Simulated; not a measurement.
```yaml
crystal:
  lattice:
    - [2.78884, 0.00000, 0.00000]
    - [0.00000, 2.78884, 0.00000]
    - [0.00000, 0.00000, 2.78884]
  atoms:
    - { symbol: Fe, position: [0.00000, 0.00000, 0.00000] }
    - { symbol: Fe, position: [0.50000, 0.50000, 0.50000] }
```

Space group Im-3m; spin-polarised.

The calculation used an electronic-structure code, Kohn-Sham DFT of a periodic cell, PBEsol, built-in PAW.

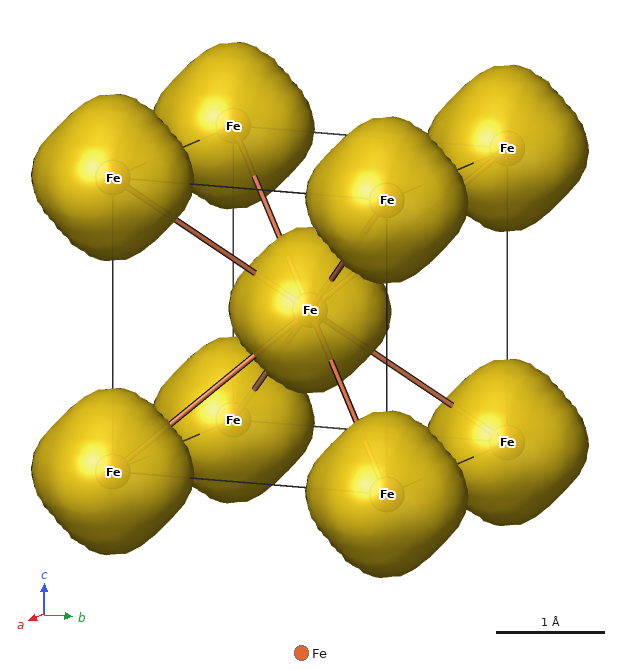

Fe. Isosurfaces of the spin density (up minus down) at +0.3 (yellow) and −0.3 e/Å³ (cyan), seen slightly off an axis. Sticks mark near contacts.

**Where is the spin, and how is it ordered?**

The largest spin moments sit on Fe: +2.2 μB (×2) in one cell of 2 atoms: parallel main moments, as the calculation's own cell holds one site of this kind. The cell of the calculation (1 atoms) carries 2.1 μB of net spin moment. Only one sign reaches the isovalue.

The PBEsol cell relaxation behind this took 8.4 s (wall time) on 2 threads of Arm Neoverse N1, with a peak memory of 0.27 GiB. The host was shared with other jobs. The program was a development build.
